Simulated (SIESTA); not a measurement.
System: MoP, space group P-6m2 (No. 187).

Starting cell:
```cif
data_structure
_symmetry_space_group_name_H-M 'P 1'
_symmetry_Int_Tables_number 1
_cell_length_a 3.2230
_cell_length_b 3.2230
_cell_length_c 3.1910
_cell_angle_alpha 90.000
_cell_angle_beta 90.000
_cell_angle_gamma 120.000
_cell_volume 28.71
loop_
_atom_site_label
_atom_site_type_symbol
_atom_site_fract_x
_atom_site_fract_y
_atom_site_fract_z
_atom_site_occupancy
Mo1 Mo 0.00000 0.00000 0.00000 1
P1 P 0.33333 0.66667 0.50000 1
```

Method: DFT in numerical atomic orbitals with pseudopotentials, no spin polarisation; energies at scaled volumes of the given cell, shape and fractions fixed, counted from the fit's minimum, third-order Birch-Murnaghan fit (SIESTA 5.4.2). Level: LDA.

k mesh 10×10×8; occupations Fermi–Dirac; smearing width 0.05 eV; potentials PseudoDojo 0.4 standard, converted to PSML, two zetas on semicore shells; program settings basis DZP, mesh cutoff 800 Ry.

Describe the result: the energy against volume. The volume takes the values 13.49, 13.78, 14.07, 14.35, 14.64, 14.93, 15.21 Å³/atom.

A third-order Birch–Murnaghan fit gives V0 = 14.08 Å³/atom, B0 = 244 GPa and B′ = 4.4. The energy is 20.01 meV/atom at volume 13.49 Å³/atom and 60.99 meV/atom at 15.21 Å³/atom; the lowest computed point is at volume 14.07 Å³/atom (0.00 meV/atom).

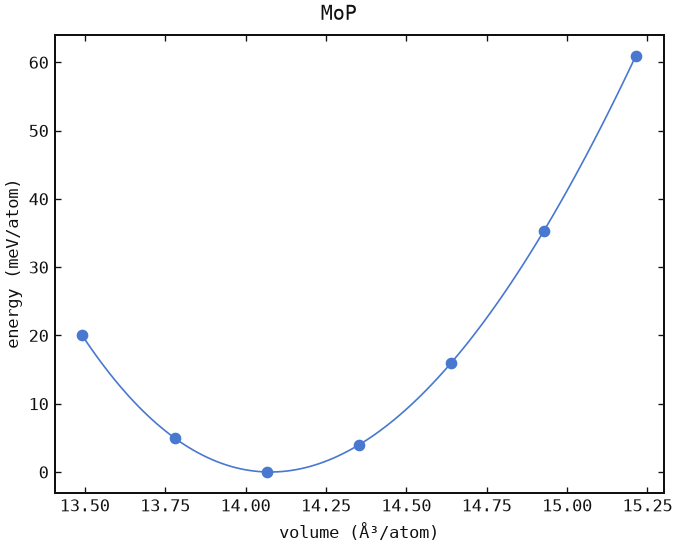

Note: mulliken charges mean little with such far-reaching orbitals; the atomic fractions, and in a volume scan the shape, are frozen while scaling, which makes layered, chain and framework solids too stiff.

A run of the LDA equation of state behind this (2 atoms in its input) took 23 min on one thread of Intel Xeon at 2.5 GHz (Skylake/Cascade Lake). The host was shared with other jobs.
